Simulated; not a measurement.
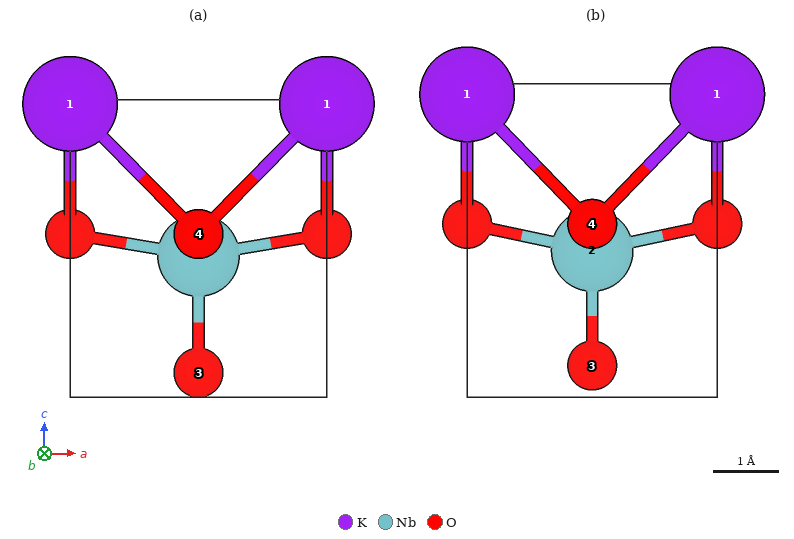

The structure of a crystal of KNbO3 (set up in P4mm) before (left) and after (right) a relaxation, at one scale.

Style: ball-and-stick. Shown: the cell of the calculation, along the b axis.

Case: volume × 1.10, shape and atoms relaxed.

Computed with an electronic-structure code, DFT PBE, scalar-relativistic, plane waves, PAW.

The input:
```yaml
crystal:
  lattice:
    - [3.9970036895, 0.0, 0.0]
    - [0.0, 3.9970036895, 0.0]
    - [0.0, 0.0, 4.635855125]
  atoms:
    - { symbol: K, position: [0.0, 0.0, -0.0142721385] }
    - { symbol: Nb, position: [0.5, 0.5, 0.4760917067] }
    - { symbol: O, position: [0.5, 0.5, 0.0830422376] }
    - { symbol: O, position: [0.5, 0.0, 0.548569097] }
    - { symbol: O, position: [0.0, 0.5, 0.548569097] }
basis:
  ecutwfc: 420
kpoints:
  mp_grid: { grid: [8, 8, 8] }
hamiltonian:
  xc: pbe
scf:
  occupations: { method: gaussian, width: 0.02 }
output:
  forces: true
  stress: true
  eigenvalues: true
relax:
  adjacent_minimum: "off"
  f_tol: 0.01
  max_steps: 30
  cell: { stress_tol: 0.1, fix: [volume] }
```

Launched with:
```bash
dft run input.yaml --threads 1 --pin off --max-ram 2560MiB --backend cpu --events-out ev --progress --plain --runs-dir out
```

**Summarise the run.**

The energy falls by 11.0 meV per atom in 7 accepted moves (10 points after the start). The largest force component goes from 0.83 to 0.0032 eV/Å. The pressure goes from −5.67 to 0.36 GPa. The line search rejected the trial step at point 8 of the run, counted from 0. At 2 points the geometry stayed and the basis and grid were re-selected for the new cell (energy shift of 1.1 meV per atom at most each time). The atom that moves furthest relative to the cell is K1 (0.096 Å along −c). By element the largest moves are K 0.096 Å, O 0.090 Å, Nb 0.039 Å. The drawn cell changes at constant volume: a = b 3.997 → 3.895 Å (−2.6 %), c 4.636 → 4.882 Å (+5.3 %). Near-neighbour distances that change, for instance: K1–O4 3.287 → 3.465 Å, K1–O4 (another image) 2.846 → 2.803 Å, Nb2–O4 2.027 → 1.991 Å, Nb2–O3 1.822 → 1.791 Å. Among the angles between lasting bonds that change: K1–O3–K1 161.9° → 153.0°, Nb2–O4–Nb2 160.9° → 155.9°, O4–Nb2–O4 160.9° → 155.9°. The space group stays P4mm (No. 99). Cost: 3.1 min on 1 thread of Arm Neoverse V1, with other jobs on the host, peak memory 0.44 GiB.
